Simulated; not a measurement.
# RbCuCl$_{3}$: what the fields show

```cif
data_structure
_symmetry_space_group_name_H-M 'P 1'
_symmetry_Int_Tables_number 1
_cell_length_a 6.9705
_cell_length_b 11.9286
_cell_length_c 6.1638
_cell_angle_alpha 90.000
_cell_angle_beta 90.000
_cell_angle_gamma 90.000
_cell_volume 512.51
loop_
_atom_site_label
_atom_site_type_symbol
_atom_site_fract_x
_atom_site_fract_y
_atom_site_fract_z
_atom_site_occupancy
Rb1 Rb 0.00000 0.66870 0.75000 1
Rb2 Rb 0.50000 0.83130 0.25000 1
Rb3 Rb 0.00000 0.33130 0.25000 1
Rb4 Rb 0.50000 0.16870 0.75000 1
Cu1 Cu 0.00000 0.00000 0.00000 1
Cu2 Cu 0.50000 0.50000 0.50000 1
Cu3 Cu 0.00000 0.00000 0.50000 1
Cu4 Cu 0.50000 0.50000 0.00000 1
Cl1 Cl 0.75730 0.91690 0.80280 1
Cl2 Cl 0.74270 0.58310 0.30280 1
Cl3 Cl 0.24270 0.91690 0.69720 1
Cl4 Cl 0.25730 0.58310 0.19720 1
Cl5 Cl 0.24270 0.08310 0.19720 1
Cl6 Cl 0.25730 0.41690 0.69720 1
Cl7 Cl 0.75730 0.08310 0.30280 1
Cl8 Cl 0.74270 0.41690 0.80280 1
Cl9 Cl 0.00000 0.84910 0.25000 1
Cl10 Cl 0.50000 0.65090 0.75000 1
Cl11 Cl 0.00000 0.15090 0.75000 1
Cl12 Cl 0.50000 0.34910 0.25000 1
```

Space group Pbcn; spin-polarised.

All numbers below come from an electronic-structure code, DFT HSE06, scalar-relativistic, plane waves, PAW.

Core electrons are frozen (PAW), and the valence fields are smoothed inside the atomic spheres.

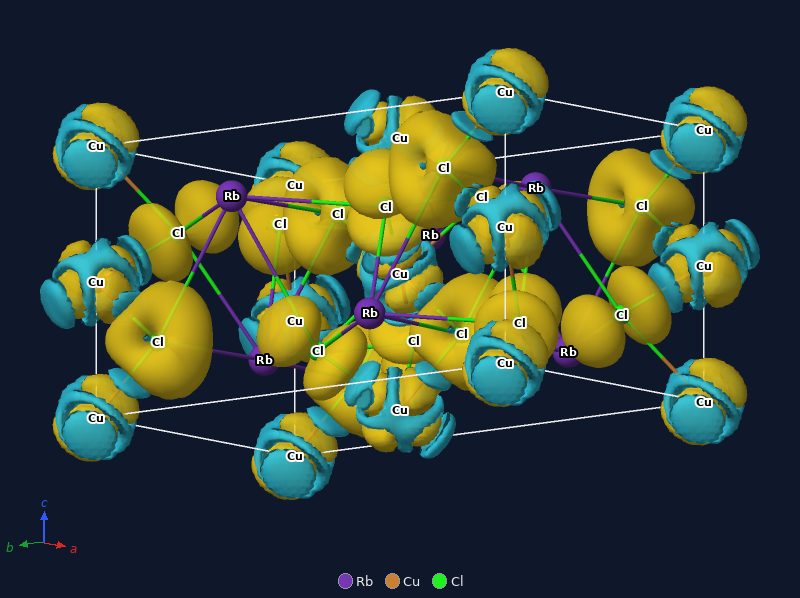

Figure 1. Isosurfaces of the spin density (up minus down) at +0.006 (yellow) and −0.006 e/Å³ (cyan), seen at an oblique angle. Sticks mark near contacts.

**Where is the spin, and how is it ordered?**

The largest spin moments sit on Cu: +0.7 μB (×4) in one cell of 20 atoms, with smaller moments on Cl (up to +0.13 μB): parallel moments (a ferromagnetic arrangement) in this solution. The cell of the calculation (20 atoms) carries 4.0 μB of net spin moment.

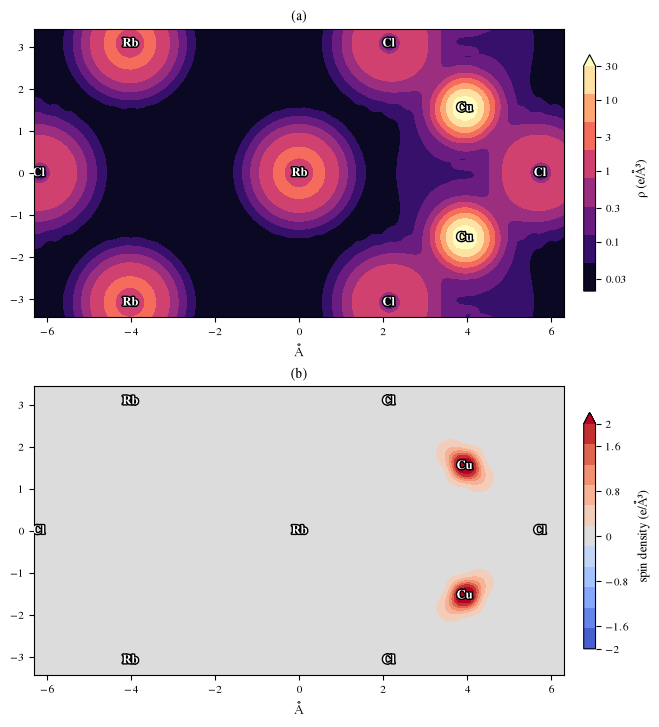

Figure 2. (a) valence electron density; (b) magnetisation density (up minus down) on the (100) plane of the conventional cell.

**What does the map show?**

Atoms in the plane: Rb, Cu and Cl. Cu–Cl (2.37 Å): ρ is about 0.45 e/Å³ halfway, with its minimum of 0.4 e/Å³ about 1.1 Å from Cu. Rb–Cl (3.76 Å): the density is about 0.03 e/Å³ at the midpoint. The density dies away to nearly zero in the voids.

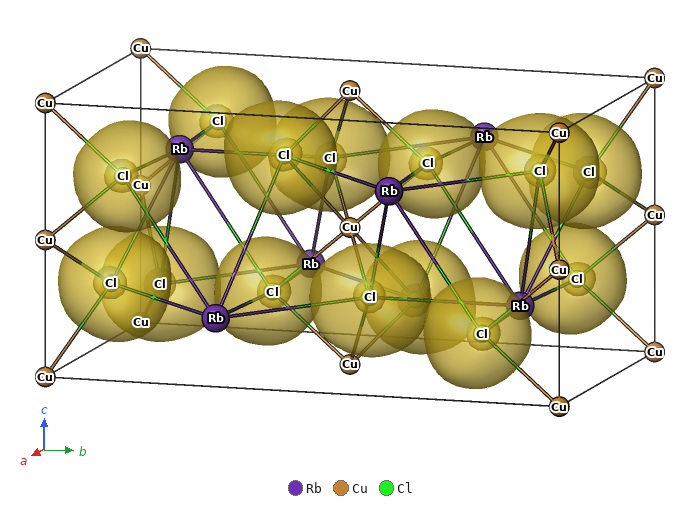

Figure 3. Isosurface of the electron localisation function at 0.65 (yellow), seen slightly off an axis. Only the valence region is drawn (cores and ρ < 0.01 e/Å³ removed). Sticks mark near contacts.

**Where are the electrons localised?**

At this value the surface marks out twelve regions wrapped around Cl (the valence shell of each), counted in one cell of 20 atoms. Regions shared between cells count once.


Cu–Cl (2.31 Å): the ELF peaks at about 0.85 in the valence shell of Cl, 0.8 Å from its nucleus, and is about 0.50 at the midpoint. Rb–Cl (3.43 Å): the ELF is about 0.05 at the midpoint; a largely ionic contact.

**Metal or insulator at this level of theory?**

It is gapped, with a Kohn–Sham gap of 2.6 eV at the computed k-points, an upper bound to the gap of this method.

Time and hardware: the HSE06 single point behind this (20 atoms in its input) took 2.8 min of wall time on 8 threads of Arm Neoverse V2, with a peak memory of 5.8 GiB. Launch command: `dft run input.yaml --threads 8 --pin off --max-ram 24576MiB --backend cpu --events-out ev --progress --plain --runs-dir out`. The host was shared, and the program was a development build.
